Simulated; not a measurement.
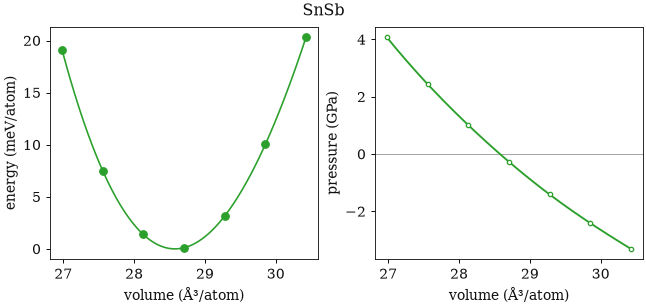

How it was computed, with an electronic-structure code: plane-wave DFT, no spin polarisation; energies at scaled volumes of the given cell, shape and fractions fixed, counted from the fit's minimum, third-order Birch-Murnaghan fit. Level: revPBE0.

```tsv
setting	value
k mesh	4×4×4
occupations	Fermi–Dirac
smearing width	0.05 eV
potentials	built-in PAW
wave cutoff	420 eV
density cutoff	1680 eV
```

Cell as given: a = 4.354 Å, b = 4.354 Å, c = 4.354 Å, α = 59.29°, β = 59.29°, γ = 59.29°; 2 atoms.

**Figure.** Energy and pressure against volume for SnSb, space group R-3m (No. 166).

A third-order Birch–Murnaghan fit gives V0 = 28.58 Å³/atom, B0 = 61.5 GPa and B′ = 4.9. The energy is 19.13 meV/atom at volume 26.98 Å³/atom and 20.30 meV/atom at 30.43 Å³/atom; the lowest computed point is at volume 28.70 Å³/atom (0.12 meV/atom), in a single well. The pressure falls from 4.07 GPa at volume 26.98 Å³/atom to −3.31 GPa at 30.43 Å³/atom, and changes sign near 28.58 Å³/atom.

Keep in mind: coarse k mesh; the functional was run on potentials made for another functional; shape and atomic fractions are frozen while scaling, which makes layered, chain and framework solids too stiff.

Time and hardware: the revPBE0 equation of state behind this (2 atoms in its input) took 2.1 min (wall time) on 2 threads of Arm Neoverse V1. The host was shared, and the program was a development build.
